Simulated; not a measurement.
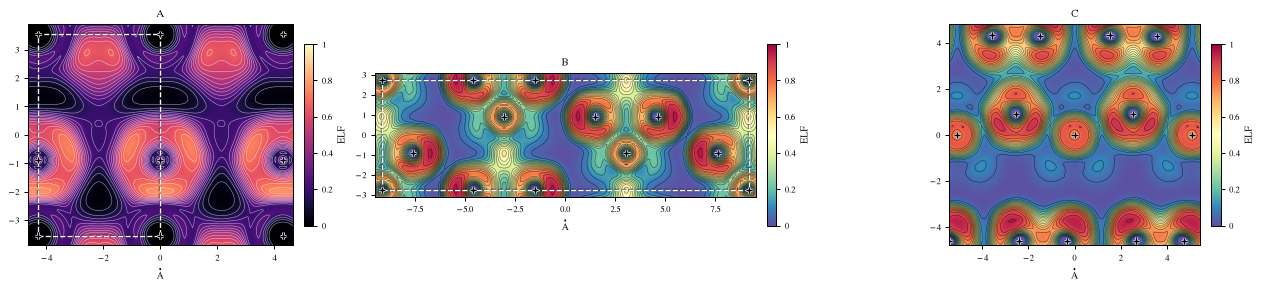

The ELF of 3 systems, each on a plane through atoms (crosses mark nuclei in the plane).

Computed with an electronic-structure code, DFT, HSE06, plane waves, PAW.

System 1: InAs, the (010) plane of the conventional cell. Space group P6₃mc; started from the wurtzite prototype, which need not be the ambient phase.

System 2: WS2, the (110) plane of the conventional cell. Space group R3m; started from the 3R (MoS2) bulk prototype, which need not be the ambient phase; changed on purpose from its base cell (uniaxial z strain -2.0%).

```yaml
crystal:
  lattice:
    - [3.17177, 0.00000, 0.00000]
    - [-1.58589, 2.74684, 0.00000]
    - [0.00000, 0.00000, 18.33816]
  atoms:
    - { symbol: W, position: [0.00000, 0.00000, 0.99998] }
    - { symbol: W, position: [0.66667, 0.33333, 0.33332] }
    - { symbol: W, position: [0.33333, 0.66667, 0.66665] }
    - { symbol: S, position: [0.33333, 0.66667, 0.08504] }
    - { symbol: S, position: [0.00000, 0.00000, 0.41837] }
    - { symbol: S, position: [0.66667, 0.33333, 0.75170] }
    - { symbol: S, position: [0.00000, 0.00000, 0.24831] }
    - { symbol: S, position: [0.66667, 0.33333, 0.58165] }
    - { symbol: S, position: [0.33333, 0.66667, 0.91498] }
```

System 3: HfS3, the (010) plane of the conventional cell. Space group P2₁/m; a structure from a database of computed crystals, not necessarily the ambient phase; started from the database structure prototype, which need not be the ambient phase.

```
Hf S
1.0
     5.10359    0.00000    0.01018
     0.00000    3.59721    0.00000
    -1.18038    0.00000    8.90673
Hf S
2 6
Direct
  0.28505 0.75000 0.65473
  0.71495 0.25000 0.34527
  0.87675 0.75000 0.16991
  0.12325 0.25000 0.83009
  0.23768 0.25000 0.44668
  0.76232 0.75000 0.55332
  0.53020 0.25000 0.82764
  0.46980 0.75000 0.17236
```

Q: Which map belongs to which system?

A: Panel A is system 1, InAs: the plane holds In and As. In–As (2.65 Å): the ELF peaks at about 0.75 between the atoms; a shared electron pair. Panel B is system 2, WS2: the plane holds W and S. W–S (2.40 Å): the ELF peaks at about 0.85 in the valence shell of S, 0.8 Å from its nucleus, and is about 0.50 at the midpoint. Panel C is system 3, HfS3: the plane holds Hf and S. S–S (2.08 Å): the ELF peaks at about 0.75 between the atoms (a covalent bond).

Cost: 3 timed runs behind this (HSE06 single point; inputs of 3 to 8 atoms) took 3.3 to 6.2 min of wall time each, on 4 threads of AMD EPYC (Zen 3). Launch command of the longest: `dft run input.yaml --threads 4 --pin off --max-ram 7372MiB --backend cpu --events-out ev --progress --plain --runs-dir out`. The hosts were shared with other jobs. The program was a development build.
